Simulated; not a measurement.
System: ZnSe.

Input file:

```
crystal:
  lattice:
    - [0.0, 2.5247558828, 3.5700048183]
    - [2.5247558828, 0.0, 3.5700048183]
    - [2.5247558828, 2.5247558828, 0.0]
  atoms:
    - { symbol: Zn, position: [0.0, 0.0, 0.0] }
    - { symbol: Se, position: [0.75, 0.75, 0.75] }
basis:
  ecutwfc: 420
kpoints:
  mp_grid: { grid: [10, 10, 10] }
hamiltonian:
  xc: lda
scf:
  occupations: { method: gaussian, width: 0.05 }
output:
  forces: true
  stress: true
  eigenvalues: true
  write_density: true
  write_potential: true
  elf: true
  volumetric_format: npy
```

Launched as:

```sh
dft run input.yaml --threads 1 --pin off --max-ram 2560MiB --backend cpu --events-out ev --progress --plain --runs-dir out
```

Below, planes, directions and counts refer to the conventional cell (a = 3.57 Å, b = 3.57 Å, c = 7.14 Å, α = 90.00°, β = 90.00°, γ = 90.00°).

Space group I-4m2; computed pressure about −4 GPa in this cell.

Method: DFT LDA, scalar-relativistic, plane waves, PAW.

Predict the valence pseudo-density and electron localisation function between the atoms.

Zn–Se (2.52 Å): ρ at the midpoint is about 0.4 e/Å³; the ELF is about 0.55 at the midpoint.

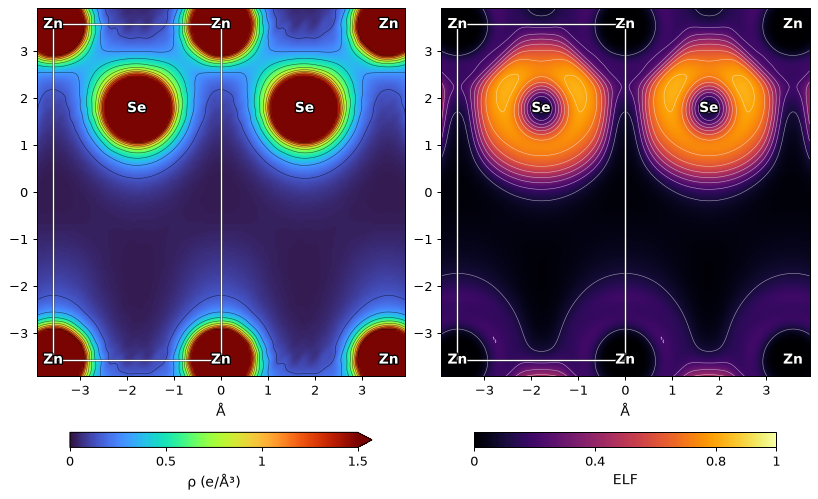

Computed valence pseudo-density and electron localisation function on the (010) plane of the conventional cell, in this order. 

The density is the valence pseudo-density of a PAW calculation; it isn't the true density close to the nuclei.

Timing: the LDA single point behind this (2 atoms in its input) needed 8.8 s on one thread of Arm Neoverse V2, with a peak memory of 0.38 GiB. The host was shared with other jobs. The program was a development build.
